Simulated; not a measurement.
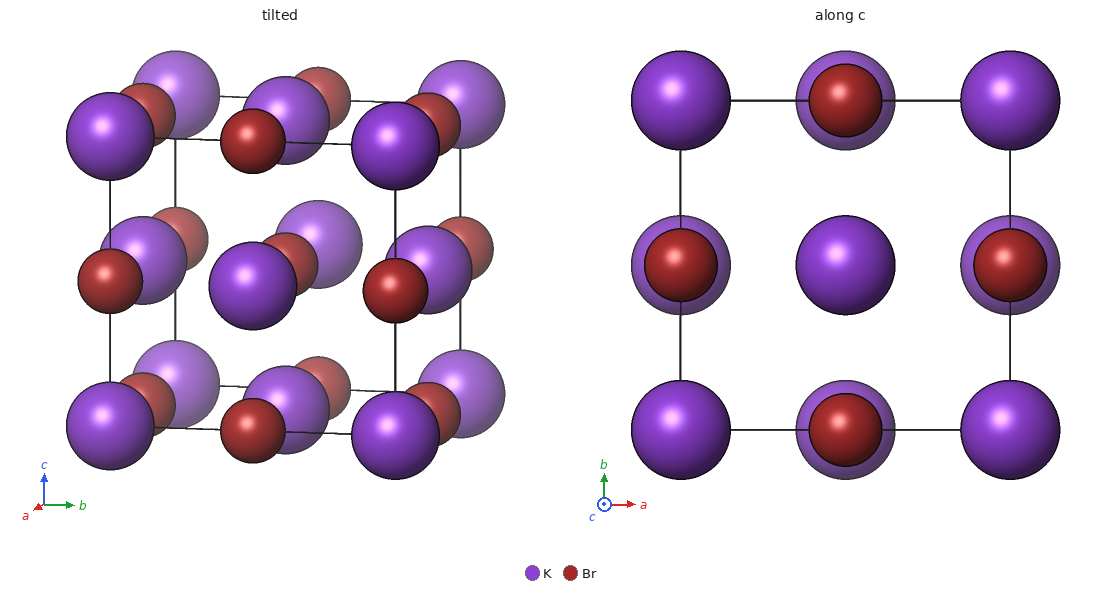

Crystal structure, spheres-only style, seen slightly off an axis and along the c axis. One conventional unit cell is framed, with atoms on its boundary repeated.

KBr, rock salt (NaCl type), space group Fm-3m (No. 225), a = 6.304 Å, b = 6.304 Å, c = 6.304 Å, α = 90.00°, β = 90.00°, γ = 90.00°. The structure was taken from a structure as deposited in the Crystallography Open Database. The cell was then strained or its atoms displaced on purpose. An electronic-structure calculation with the program was run on it.

This one geometry was computed with an electronic-structure code (DFT, plane waves, PAW) at three levels of theory: PBE, HSE06 and r2SCAN. It was relaxed with r2SCAN and then strained.

Question: How does the band gap change with the level of theory?

Answer: PBE: a gap of 4.84 eV, direct; r2SCAN: a gap of 5.51 eV, direct; HSE06: a gap of 6.04 eV, direct.

Question: Collect the results in a table.

Answer:
| level | cutoff (eV) | k-mesh of the run's cell | gap (eV) | pressure (GPa) |
| --- | --- | --- | --- | --- |
| PBE | 420 | 6×6×6 | 4.84 | 3.9 |
| HSE06 | 420 | 4×4×4 | 6.04 | 3.6 |
| r2SCAN | 500 | 6×6×6 | 5.51 | 3.2 |

Gaps are taken on the k-mesh or band path of each run.

Wall times with 2 atoms in the input: PBE single point, 1.1 s; r2SCAN single point, 2.7 s; HSE06 single point, 22 s. They ran on 4 threads of AMD EPYC (Zen 3). The times give a sense of scale, and aren't a controlled comparison. The hosts were shared, so the times are rough. The program was a development build.
